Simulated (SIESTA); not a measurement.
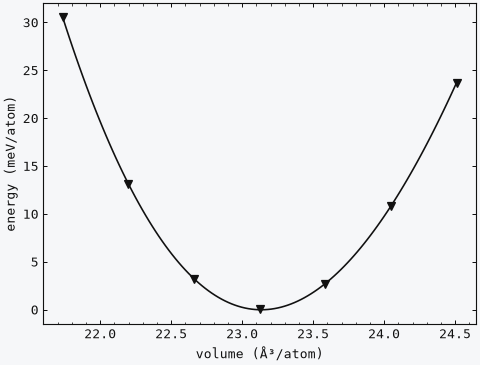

The plot gives the computed energy against volume for La₂O₃, space group P321 (No. 150).

Starting cell:
```cif
data_structure
_symmetry_space_group_name_H-M 'P 1'
_symmetry_Int_Tables_number 1
_cell_length_a 6.3703
_cell_length_b 6.3703
_cell_length_c 3.2899
_cell_angle_alpha 90.000
_cell_angle_beta 90.000
_cell_angle_gamma 120.000
_cell_volume 115.62
loop_
_atom_site_label
_atom_site_type_symbol
_atom_site_fract_x
_atom_site_fract_y
_atom_site_fract_z
_atom_site_occupancy
La1 La 0.66667 0.33333 0.49810 1
La2 La 0.33333 0.66667 0.50190 1
O1 O 0.50461 0.00000 0.00000 1
O2 O 0.00000 0.50461 0.00000 1
O3 O 0.49539 0.49539 0.00000 1
```

Computed with SIESTA 5.4.2: DFT in numerical atomic orbitals with pseudopotentials, no spin polarisation; energies at scaled volumes of the given cell, shape and fractions fixed, counted from the fit's minimum, third-order Birch-Murnaghan fit. Level: LDA.

| setting | value |
| --- | --- |
| k mesh | 4×4×6 |
| occupations | Fermi–Dirac |
| smearing width | 0.05 eV |
| potentials | PseudoDojo 0.4 standard, converted to PSML, two zetas on semicore shells |
| program settings | basis DZP, mesh cutoff 800 Ry |

This calculation gives: equilibrium volume 23.13 Å³/atom and bulk modulus 103 GPa.

Now the level changes from LDA to PBEsol. How do these quantities change?

The equilibrium volume rises from 23.13 to 23.57 Å³/atom (+1.9 %) and the bulk modulus falls from 103 to 97 GPa (−5.8 %).

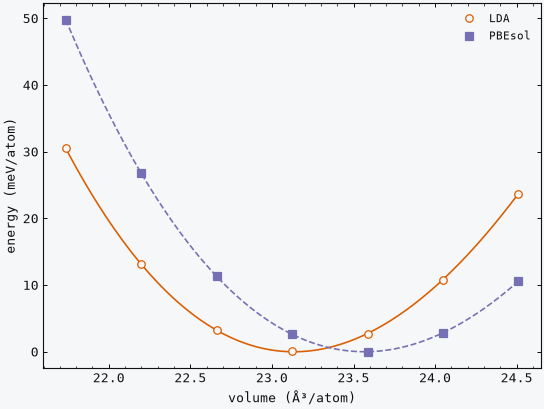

The two results together.

For LDA, limits of the calculation: mulliken charges mean little with such far-reaching orbitals; potentials made for another functional; the atomic fractions, and in a volume scan the shape, are frozen while scaling, which makes layered, chain and framework solids too stiff.

For PBEsol, limits of the calculation: mulliken charges mean little with such far-reaching orbitals; the atomic fractions, and in a volume scan the shape, are frozen while scaling, which makes layered, chain and framework solids too stiff.

V0 and the bulk modulus come from third-order Birch–Murnaghan fits.

Wall-clock times with 5 atoms in the input: LDA single point (7 runs), 2.2 to 2.9 min each; PBEsol single point (7 runs), 2.4 to 3 min each; LDA equation of state, 18 min; PBEsol equation of state, 19 min. They ran on one thread of AMD EPYC 7R43 (Zen 3). This isn't a like-for-like benchmark. The hosts were shared with other jobs.
